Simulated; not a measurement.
## TaN: a changed input and its effect

System: TaN (Fm-3m, 2 atoms in the cell).
Method of run 1: Kohn-Sham DFT of a periodic cell, LDA, built-in PAW, no spin polarisation.

The structure derives from a Materials Project entry. Text and figures count atoms from 1; the logs count them from 0 in places.

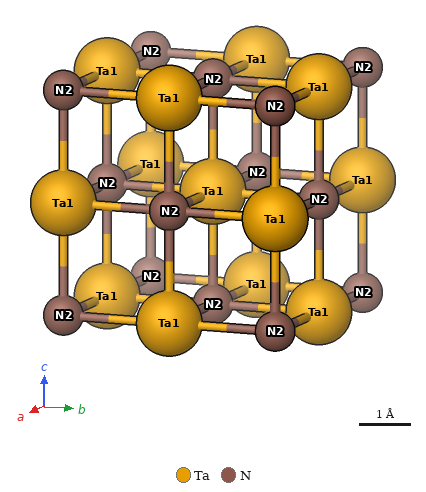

**Figure 1.** The input geometry (ball-and-stick view of the cell 4 times as large as that of the calculation, set on its symmetry axes, seen slightly off an axis; atoms are numbered from 1 in the order of the input). Near neighbours in the crystal (not all of them lie inside the picture): Ta has 6 N at 2.25 Å; N has 6 Ta at 2.25 Å.

### The input, run 1
```yaml
crystal:
  lattice:
    - [0.0, 2.2546932853, 2.2546932853]
    - [2.2546932853, 0.0, 2.2546932853]
    - [2.2546932853, 2.2546932853, 0.0]
  atoms:
    - { symbol: Ta, position: [0.5, 0.5, 0.5] }
    - { symbol: "N", position: [0.0, 0.0, 0.0] }
hamiltonian:
  xc: lda
  pseudopotentials: { kind: paw }
kpoints:
  mp_grid: { grid: [10, 10, 10] }
scf:
  occupations: { method: fermi_dirac, width: 0.05 }
output:
  forces: true
  stress: true
  eigenvalues: true
  write_density: true
  write_potential: true
  elf: true
  volumetric_format: npy
```

Launched with:
```bash
dft run input.yaml --threads 2 --pin off --max-ram 5632MiB --backend cpu --events-out ev --progress --plain --runs-dir out
```

Hardware: 2 threads of Arm Neoverse V1, 112 GiB of memory available, shared host.

### Output, shortened to warnings, some set-up lines, iterations and results (run 1)
```
Basis set: ecut = 420 eV, 459 PW (Γ)
Symmetry: 48 space group operations
k-points: 47 of 1000
Initial density: superposition of atomic densities (neutral atoms: chi_scale 0, normalization atom), corrected by the library's trained network
[...]
SCF iter   1: F=—  HF=-10058.462879 eV  |F-HF|=—  |Δ(HF+E_count)|=         —  Δρ=1.01e-2  dr2=2.75e-2  ethr=1.77e-3  ⟨swp⟩=6.0  Hψ=7240  notcnv=0  defer=7
SCF iter   2: F=—  HF=-10058.459858 eV  |F-HF|=—  |Δ(HF+E_count)|=   3.02e-3  Δρ=7.19e-3  dr2=1.49e-2  ethr=1.53e-4  ⟨swp⟩=1.0  Hψ=1176  notcnv=0  defer=20
SCF iter   3: F=—  HF=-10058.456578 eV  |F-HF|=—  |Δ(HF+E_count)|=   3.28e-3  Δρ=1.16e-3  dr2=2.81e-4  ethr=8.28e-5  ⟨swp⟩=1.9  Hψ=812  notcnv=0  defer=20
SCF iter   4: F=—  HF=-10058.456458 eV  |F-HF|=—  |Δ(HF+E_count)|=   1.20e-4  Δρ=2.33e-4  dr2=7.94e-6  ethr=1.56e-6  ⟨swp⟩=2.5  Hψ=972  notcnv=0  defer=20
SCF iter   5: F=—  HF=-10058.456458 eV  |F-HF|=—  |Δ(HF+E_count)|=   7.52e-7  Δρ=4.69e-5  dr2=4.63e-7  ethr=4.41e-8  ⟨swp⟩=2.4  Hψ=998  notcnv=0  defer=20
SCF iter   6: F=-10058.456458 eV  HF=-10058.456458 eV  |F-HF|=4.77e-9  |Δ(HF+E_count)|=   1.20e-7  Δρ=7.45e-6  dr2=6.76e-9  ethr=5.56e-10  ⟨swp⟩=11.3  Hψ=4781  notcnv=0
SCF 1 converged in 6 iterations: F = -10058.456458 eV  dr2 = 6.76e-9
SCF converged after 6 iterations
Free energy (F): -10058.456458 eV
Harris-Foulkes:  -10058.456458 eV  (|F-HF|=4.77e-9)
Internal energy: -10058.449600 eV  (E = F + TS)
E sigma→0 (E₀):  -10058.453029 eV
Entropy (-TS):   -0.006857 eV (-3.429 meV/atom)
Fermi energy:    19.629257 eV
--- Per-component energies (eV) ---
  E_band       = -77.759153
  E_kinetic    = 495.203900
  E_local      = -640.591420  (includes V_loc(G=0)·N_el)
  E_nonlocal   = 65.917529
  E_hartree    = 209.616700
  E_xc         = -276.096340
  E_vxc        = -279.826651  (∫ρ·V_xc dr)
  E_paw        = -8266.508241  (= ΣΔE_a)
  E_vpaw       = -137.695403  (= ΣTr[D̂ρ^β])
  E_aug_tail   = 0.000246  (compensation charges beyond the density's cutoff)
  E_ewald      = -1646.330921
  E_core_change = 0.338947  (= ΣΔE_core)
  E_smearing   = -0.006857  (= −TS)
  E_closure    = 0.000000  (closes the sum)
  Σ components = -10058.456458   (vs F -10058.456458, Δ=0.00e0)
--- Forces (eV/Å), atoms counted from 1 ---
  atom   1  Ta     0.00000000    -0.00000000     0.00000000
  atom   2  N     -0.00000000     0.00000000    -0.00000000
  max |Σ_I F_I| component: 2.99e-29 eV/Å
--- Stress (GPa, compression-positive) ---
      -32.283377       0.000000      -0.000000
        0.000000     -32.283377       0.000000
       -0.000000       0.000000     -32.283377
  P = ⅓ Tr σ = -32.2834 GPa (-322.834 kbar)
```

For run 2 the input was changed thus:
```diff
-    - [0.0, 2.2546932853, 2.2546932853]
-    - [2.2546932853, 0.0, 2.2546932853]
-    - [2.2546932853, 2.2546932853, 0.0]
+    - [0.0, 2.22596795, 2.22596795]
+    - [2.22596795, 0.0, 2.22596795]
+    - [2.22596795, 2.22596795, 0.0]
```

How does run 2 compare with run 1?

With the same functional and potentials, run 2 lies 74.8 meV per atom lower. The pressure goes from −32.28 to −22.80 GPa. The volume per atom goes from 11.46 to 11.03 Å³. The cell is scaled evenly with the atoms at fixed fractional positions, so −ΔP/Δ ln V estimates the bulk modulus midway between the two volumes: about 250 GPa. The number of SCF iterations is the same. The plane waves at Γ go from 459 to 411.

### Output, shortened to warnings, some set-up lines, iterations and results (run 2)
```
Basis set: ecut = 420 eV, 411 PW (Γ)
Symmetry: 48 space group operations
k-points: 47 of 1000
Initial density: superposition of atomic densities (neutral atoms: chi_scale 0, normalization atom), corrected by the library's trained network
[...]
SCF iter   1: F=—  HF=-10058.612591 eV  |F-HF|=—  |Δ(HF+E_count)|=         —  Δρ=1.04e-2  dr2=2.72e-2  ethr=1.77e-3  ⟨swp⟩=6.0  Hψ=7303  notcnv=0  defer=5
SCF iter   2: F=—  HF=-10058.609563 eV  |F-HF|=—  |Δ(HF+E_count)|=   3.03e-3  Δρ=7.41e-3  dr2=1.48e-2  ethr=1.51e-4  ⟨swp⟩=1.0  Hψ=1175  notcnv=0  defer=17
SCF iter   3: F=—  HF=-10058.606241 eV  |F-HF|=—  |Δ(HF+E_count)|=   3.32e-3  Δρ=1.15e-3  dr2=2.89e-4  ethr=8.23e-5  ⟨swp⟩=1.9  Hψ=824  notcnv=0  defer=17
SCF iter   4: F=—  HF=-10058.606119 eV  |F-HF|=—  |Δ(HF+E_count)|=   1.22e-4  Δρ=1.81e-4  dr2=6.10e-6  ethr=1.61e-6  ⟨swp⟩=2.1  Hψ=833  notcnv=0  defer=17
SCF iter   5: F=—  HF=-10058.606117 eV  |F-HF|=—  |Δ(HF+E_count)|=   2.63e-6  Δρ=2.94e-5  dr2=1.73e-7  ethr=3.39e-8  ⟨swp⟩=2.6  Hψ=1025  notcnv=0  defer=17
SCF iter   6: F=-10058.606117 eV  HF=-10058.606117 eV  |F-HF|=5.09e-10  |Δ(HF+E_count)|=   4.30e-8  Δρ=3.57e-6  dr2=1.16e-9  ethr=5.56e-10  ⟨swp⟩=10.7  Hψ=4674  notcnv=0
SCF 1 converged in 6 iterations: F = -10058.606117 eV  dr2 = 1.16e-9
SCF converged after 6 iterations
Free energy (F): -10058.606117 eV
Harris-Foulkes:  -10058.606117 eV  (|F-HF|=5.09e-10)
Internal energy: -10058.599637 eV  (E = F + TS)
E sigma→0 (E₀):  -10058.602877 eV
Entropy (-TS):   -0.006480 eV (-3.240 meV/atom)
Fermi energy:    20.491719 eV
--- Per-component energies (eV) ---
  E_band       = -63.764671
  E_kinetic    = 497.903043
  E_local      = -614.611827  (includes V_loc(G=0)·N_el)
  E_nonlocal   = 66.430226
  E_hartree    = 202.846107
  E_xc         = -276.986728
  E_vxc        = -280.968074  (∫ρ·V_xc dr)
  E_paw        = -8266.943369  (= ΣΔE_a)
  E_vpaw       = -138.210253  (= ΣTr[D̂ρ^β])
  E_aug_tail   = 0.000210  (compensation charges beyond the density's cutoff)
  E_ewald      = -1667.576244
  E_core_change = 0.338947  (= ΣΔE_core)
  E_smearing   = -0.006480  (= −TS)
  E_closure    = -0.000000  (closes the sum)
  Σ components = -10058.606117   (vs F -10058.606117, Δ=0.00e0)
--- Forces (eV/Å), atoms counted from 1 ---
  atom   1  Ta     0.00000000    -0.00000000    -0.00000000
  atom   2  N     -0.00000000     0.00000000    -0.00000000
  max |Σ_I F_I| component: 3.00e-29 eV/Å
--- Stress (GPa, compression-positive) ---
      -22.799177       0.000000      -0.000000
        0.000000     -22.799177      -0.000000
        0.000000       0.000000     -22.799177
  P = ⅓ Tr σ = -22.7992 GPa (-227.992 kbar)
```

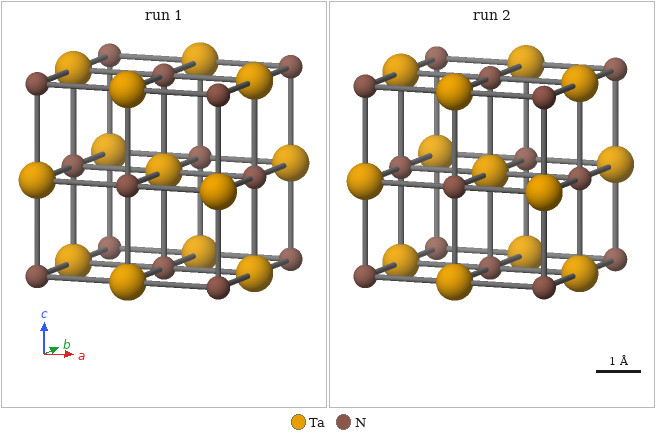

**Figure 2.** The two input geometries at one scale (ball-and-stick view of the cell 4 times as large as that of the calculation, set on its symmetry axes, seen slightly off an axis). The atoms keep their places relative to the cell (all moves are under 0.005 Å). Cell: a = b = c 4.509 → 4.452 Å (−1.3 %). Volume −3.8 %. Among the contacts that change: N–Ta 2.255 → 2.226 Å.

### The two runs side by side

| quantity | run 1 | run 2 |
| --- | --- | --- |
| outcome | converged | converged |
| free energy per atom (eV) | −5029.2282 | −5029.3031 |
| energy per atom, smearing taken to zero (eV) | −5029.2265 | −5029.3014 |
| gap on the mesh (eV) | 0.00 | 0.00 |
| pressure (GPa) | −32.28 | −22.80 |
| volume per atom (Å³) | 11.46 | 11.03 |
| largest force (eV/Å) | 0.000 | 0.000 |
| SCF iterations | 6 | 6 |
| irreducible k-points | 47 | 47 |
| plane waves at Γ | 459 | 411 |
| wall time (shared host) | 1.2 s | 1.2 s |

For both runs: Spin–orbit coupling is left out, which matters for Ta. For run 1: The cell is under a tension of 32 GPa at this level, so it is not at its volume of zero pressure. For run 2: The cell is under a tension of 23 GPa at this level, so it is not at its volume of zero pressure.
